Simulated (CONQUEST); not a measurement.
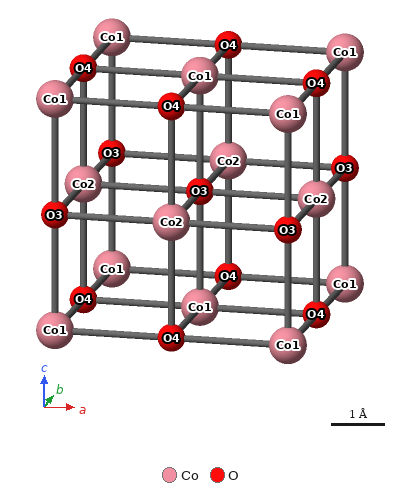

*The structure as given in the input (ball-and-stick view of the cell 2 times as large as that of the calculation, set on its symmetry axes, seen slightly off an axis; atoms are numbered from 1 in the order of the input).*

Near neighbours in the crystal (not all of them lie inside the picture): Co has 6 O at 2.30 Å; O has 6 Co at 2.30 Å.

## Run report: CoO, md calculation

- system: CoO (Fm-3m, 4 atoms in the cell)
- method: Kohn-Sham DFT of a periodic cell, AM05, PseudoDojo NC PBEsol, spin-polarised (CONQUEST 1.3)

The structure derives from an entry of the Crystallography Open Database. The run did not end well. It belongs to a series of runs on one base structure; here: volume scaled by 1.25.

**Input**
```
IO.Title CoO
IO.Coordinates coords.dat
IO.FractionalAtomicCoords T
IO.Iprint 2
IO.Iprint_init 1
General.NumberOfSpecies 2
General.PseudopotentialType hamann
General.FunctionalType -120135
General.DifferentFunctional T
AtomMove.TypeOfRun md
Grid.GridCutoff 120
DM.SolutionMethod diagon
Diag.MPMesh T
Diag.GammaCentred T
Diag.MPMeshX 4
Diag.MPMeshY 4
Diag.MPMeshZ 3
Diag.kT 0.00367493
minE.SCTolerance 1e-5
SC.MaxIters 100
IO.AtomChargeOutput T
Spin.SpinPolarised T
Spin.FixSpin T
SC.LinearMixingFactor 0.3
SC.MaxPulay 8
Spin.Magn 2
AtomMove.NumSteps 15
AtomMove.WriteExtXYZ T
AtomMove.OutputFreq 1
AtomMove.WriteXSF F
AtomMove.IonTemperature 100
AtomMove.Timestep 1
MD.Ensemble nvt
General.RNGSeed 557
MD.Thermostat nhc
MD.tauT 20
%block ChemicalSpeciesLabel
1 58.930 Co
2 16.000 O
%endblock
```

Run on 1 thread of Intel Xeon @ 2.50GHz (Skylake/Cascade Lake), 16 GiB of memory available, shared host.

Command:
```bash
Conquest
```

**The program's output**
```
Simulation cell dimensions:     6.1362 a0 x     6.1362 a0 x     8.6780 a0

      Atomic coordinates (a0)
         Atom         X         Y         Z  Species
            1    0.0000    0.0000    0.0000        1
            2    3.0681    3.0681    4.3390        1
            3    0.0000    0.0000    4.3390        2
            4    3.0681    3.0681    0.0000        2

         Monkhorst-Pack mesh:   4 x   4 x   3 gamma-centred
        This calculation includes non-local pseudopotentials,
         with a maximum core radius of      6.70341577

    Job title: CoO
    Job to be run: NVT MD run for    15 steps
      Initial ion temperature:   100.000K

    Ground state search:
      Support functions represented with PAO basis
      1:1 PAO to SF mapping
      Spin-polarised electrons; population difference fixed at   2.000000
      Solving for the K matrix using diagonalisation
      Using Fermi-Dirac smearing

    Integration grid size:     32 x   32 x   48

    Integration grid spacing:  0.192 a0 x 0.192 a0 x 0.181 a0

    Number of species:  2
    --------------------------------------------------------
    |   #  mass (au)  Charge (e)  SF Rad (a0)  NSF  Label  |
    --------------------------------------------------------
    |   1     58.930      17.000        6.903   10  Co     |
    |   2     16.000       6.000        5.177    4  O      |
    --------------------------------------------------------
          SCF tolerance:                 0.00001000
          SCF iterations:               100

    LibXC version:  6. 2. 2
    Using the GGA functional Armiento & Mattsson 05
    Using the GGA functional Armiento & Mattsson 05

           radial cut-off to be used is taken to be max PAO cut-off radius for this species:    6.703416

           greatest ang. mom. for making density from PAOs:  2

           radial cut-off to be used is taken to be max PAO cut-off radius for this species:    4.856058

           greatest ang. mom. for making density from PAOs:  1
    Minimum blocs/proc is      768. Maximum blocs/proc is      768
    set_atom_dens: In set_atomic_density, electrons (spin=1):      24.000000000000
    set_atom_dens: In set_atomic_density, electrons (spin=2):      22.000000000000
 matrix_size & matrix_size_padH =           28          28

    Screened ion int: energy:    -269.798000314650 Ha

    md_run: starting MD run with     15 steps
    init_md: MD ensemble is nvt
    init_vel: initial kinetic energy is     100.000 K
    init_thermo: starting
    init_nhc: Parameters:
       Number of NHC thermostats n_nhc =          5
       NHC velocity drag factor t_drag =      1.00000000
       Multiple time step order  n_mts =          1
       Yoshida-Suzuki order      n_ys  =          1
      YS time steps:          1.00
      ion  NHC masses:    0.038503    0.003209    0.003209    0.003209    0.003209
    init_thermo: Thermostat type: nhc
    init_thermo: Extended system: T
    init_thermo:Target temperature        T_ext =     100.00
    init_thermo:Coupling time period      tau_T =      20.00
    init_baro:Barostat type:   none
    init_baro:Extended system: T
      PulayMixSC: Starting Pulay mixing, A_up =  0.300 A_dn =  0.300
      PulayMixSC: Spin populations are fixed.
          Harris-Foulkes Energy            :      -338.027230156560279 Ha
          Free Energy (E-TS)               :      -338.040990221147581 Ha
      PulayMixSC: Pulay iteration     1 residual:              0.89064E-02
          Harris-Foulkes Energy            :      -337.955233791596470 Ha
          Free Energy (E-TS)               :      -337.967677425699321 Ha
      PulayMixSC: Pulay iteration     2 residual:              0.52570E-02
          Harris-Foulkes Energy            :      -337.930533035343672 Ha
          Free Energy (E-TS)               :      -337.945029044664750 Ha
      PulayMixSC: Pulay iteration     3 residual:              0.43162E-02
          Harris-Foulkes Energy            :      -337.911020185736390 Ha
          Free Energy (E-TS)               :      -337.924061108344915 Ha
      PulayMixSC: Pulay iteration     4 residual:              0.14859E-02
          Harris-Foulkes Energy            :      -337.909431172466157 Ha
          Free Energy (E-TS)               :      -337.922068778968935 Ha
      PulayMixSC: Pulay iteration     5 residual:              0.81784E-03
          Harris-Foulkes Energy            :      -337.929096466725582 Ha
          Free Energy (E-TS)               :      -337.940289759520510 Ha
      PulayMixSC: Pulay iteration     6 residual:              0.37075E-02
          Harris-Foulkes Energy            :      -337.919454095061610 Ha
          Free Energy (E-TS)               :      -337.931054408660941 Ha
      PulayMixSC: Pulay iteration     7 residual:              0.25562E-02
          Harris-Foulkes Energy            :      -337.909448997372465 Ha
          Free Energy (E-TS)               :      -337.921773672215181 Ha
      PulayMixSC: Pulay iteration     8 residual:              0.10513E-02
          Harris-Foulkes Energy            :      -337.909664414254621 Ha
          Free Energy (E-TS)               :      -337.921937952484939 Ha
      PulayMixSC: Pulay iteration     9 residual:              0.99088E-03
          Harris-Foulkes Energy            :      -337.910477237427813 Ha
          Free Energy (E-TS)               :      -337.922624524011042 Ha
      PulayMixSC: Pulay iteration    10 residual:              0.11100E-02
          Harris-Foulkes Energy            :      -337.912725349089385 Ha
          Free Energy (E-TS)               :      -337.924660846522727 Ha
[... 92 further cycles ...]
      PulayMixSC: Pulay iteration    92 residual:              0.54036E-04
          Harris-Foulkes Energy            :      -337.909744228361831 Ha
          Free Energy (E-TS)               :      -337.922122428732280 Ha
      PulayMixSC: Pulay iteration    93 residual:              0.49041E-04
          Harris-Foulkes Energy            :      -337.909744555018165 Ha
          Free Energy (E-TS)               :      -337.922122770823137 Ha
      PulayMixSC: Pulay iteration    94 residual:              0.51342E-04
          Harris-Foulkes Energy            :      -337.909744227341434 Ha
          Free Energy (E-TS)               :      -337.922122416713421 Ha
      PulayMixSC: Pulay iteration    95 residual:              0.48218E-04
          Harris-Foulkes Energy            :      -337.909744176636309 Ha
          Free Energy (E-TS)               :      -337.922122801872831 Ha
      PulayMixSC: Pulay iteration    96 residual:              0.53021E-04
          Harris-Foulkes Energy            :      -337.909744069681437 Ha
          Free Energy (E-TS)               :      -337.922122865017627 Ha
      PulayMixSC: Pulay iteration    97 residual:              0.55551E-04
          Harris-Foulkes Energy            :      -337.909743077956705 Ha
          Free Energy (E-TS)               :      -337.922124419816782 Ha
      PulayMixSC: Pulay iteration    98 residual:              0.93543E-04
      PulayMixSC: Pulay iteration is reset !!  at  98 th iteration
          Harris-Foulkes Energy            :      -337.909745049135040 Ha
          Free Energy (E-TS)               :      -337.922122579129905 Ha
      PulayMixSC: Pulay iteration    99 residual:              0.50107E-04
          Harris-Foulkes Energy            :      -337.909763815230065 Ha
          Free Energy (E-TS)               :      -337.922123610840686 Ha
      PulayMixSC: Pulay iteration   100 residual:              0.10802E-03
  Error in process    1
  lateSC: too many iterations:        100       100

MPI_ABORT
```

**File coords.dat**
```
    6.1362428561     0.0000000000     0.0000000000
    0.0000000000     6.1362428561     0.0000000000
    0.0000000000     0.0000000000     8.6779578700
4
  0.0000000000   0.0000000000   0.0000000000 1 T T T
  0.5000000000   0.5000000000   0.5000000000 1 T T T
  0.0000000000   0.0000000000   0.5000000000 2 T T T
  0.5000000000   0.5000000000   0.0000000000 2 T T T
```

**What the run reported**

```tsv
quantity	value
outcome	not converged
space group (tolerance 0.01 Å)	Fm-3m (225)
wall time	2.5 min
peak memory	0.25 GiB
```

**What went wrong**

Settings noted for this run: volume scaled by 1.25. The run did not converge. Its last values aren't those of a finished run. Further notes kept with the run: Error: lateSC: too many iterations:        100       100; read_and_write: Functional in input file differs to pseudopotential but proceeding: -120135 -116133. Points of doubt noted for this run: potential of other functional; small atomic basis.
